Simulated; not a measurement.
## Electronic structure of Mg₁₆S₁₅O (cell with a defect) in real space

```
Mg O S
1.0
     5.69721    5.69721    5.69721
    -5.69721   -5.69721    5.69721
     5.69721   -5.69721   -5.69721
Mg O S
16 1 15
Direct
  0.96424 0.25000 0.75000
  0.24738 0.00260 0.75000
  0.99740 0.49740 0.49478
  0.24738 0.25000 0.50260
  0.53576 0.03576 0.53576
  0.50260 0.74738 0.75000
  0.75000 0.46424 0.75000
  0.99740 0.99478 0.99740
  0.00522 0.75262 0.25262
  0.25262 0.50522 0.25262
  0.50260 0.25000 0.24738
  0.75000 0.00260 0.24738
  0.75000 0.74738 0.50260
  0.25262 0.75262 0.00522
  0.49478 0.49740 0.99740
  0.75000 0.25000 0.96424
  0.75000 0.25000 0.75000
  0.99518 0.00643 0.75000
  0.75000 0.49518 0.50643
  0.99518 0.25000 0.50643
  0.26125 0.00482 0.50482
  0.25000 0.75000 0.75000
  0.50643 0.49518 0.75000
  0.75000 0.00643 0.99518
  0.75000 0.75000 0.25000
  0.99357 0.49357 0.23875
  0.25000 0.25000 0.25000
  0.50482 0.00482 0.26125
  0.50482 0.76125 0.50482
  0.99357 0.73875 0.99357
  0.23875 0.49357 0.99357
  0.50643 0.25000 0.99518
```

Level of theory: DFT PBE, scalar-relativistic, plane waves, PAW.

The density is the valence pseudo-density of a PAW calculation; it isn't the true density close to the nuclei.

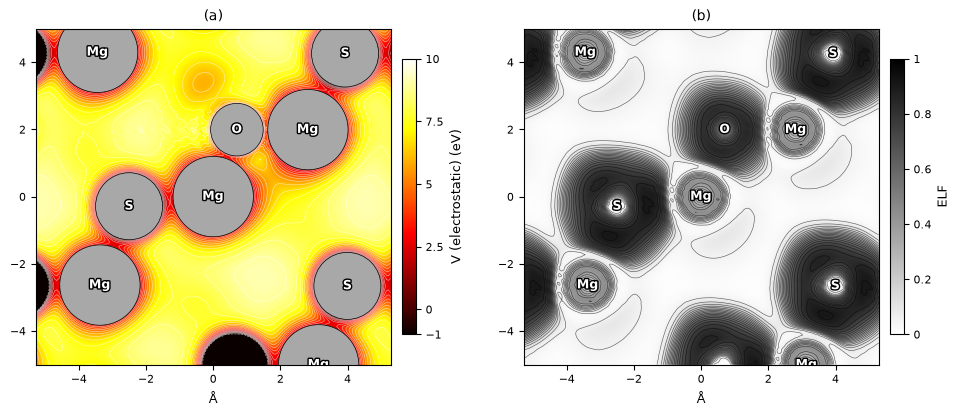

Figure 1. (a) electrostatic potential (local pseudopotential plus Hartree) felt by an electron; (b) electron localisation function on the (101̄) plane of the calculation cell. Grey discs cover the atomic cores in the potential map.

Read the bonding off the picture.

Answer.
- The section cuts through Mg, O and S sites.
- Mg–O (2.11 Å): the ELF peaks at about 0.85 in the valence shell of O, 0.7 Å from its nucleus, and is about 0.35 at the midpoint: a largely ionic contact.
- Mg–S (2.50 Å): the ELF peaks at about 0.90 in the valence shell of S, 0.9 Å from its nucleus, and falls to about 0.05 next to Mg (a closed-shell, largely ionic contact).
- Mg–S (2.52 Å): the ELF peaks at about 0.90 in the valence shell of S, 0.9 Å from its nucleus, and falls to about 0.05 next to Mg; an ionic contact with no shared pair.
- Outside the cores the potential energy rises away from the atoms and is highest about 2.2 Å from the nearest atoms; its zero is arbitrary.

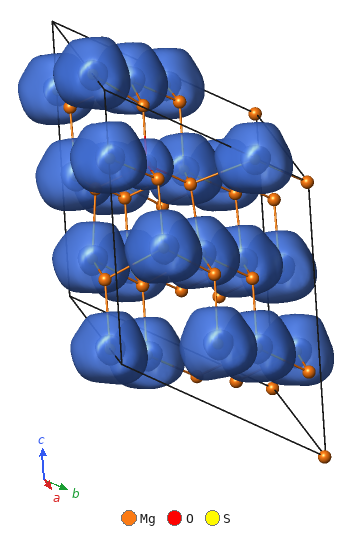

Figure 2. Isosurface of the electron localisation function at 0.7 (blue), seen slightly off an axis. Only the valence region is drawn (cores and ρ < 0.01 e/Å³ removed). Sticks mark near contacts.

Where are the electrons localised?

Answer. The ELF exceeds this value in one region wrapped around O (its valence shell) and 15 regions wrapped around S (the valence shell of each), counted in one cell of 32 atoms. Any copies at cell faces, edges or corners count once. Along the contacts the grid gives the following. Mg–S (2.48 Å): the ELF peaks at about 0.90 in the valence shell of S, 1.0 Å from its nucleus, and falls to about 0.10 next to Mg (a largely ionic contact).

Does the calculation give a band gap?

Answer. It is gapped, with a Kohn–Sham gap of 3.7 eV at the computed k-points (the band edges may lie off the mesh, which would make the gap smaller).

Run time: the PBE relaxation behind this (32 atoms in its input) took 76 s on 4 threads of Arm Neoverse V1, with a peak memory of 1.4 GiB. Command: `dft run input.yaml --threads 4 --pin off --max-ram 6144MiB --backend cpu --events-out ev --progress --plain --runs-dir out`. The host was shared with other jobs. The program was a development build.
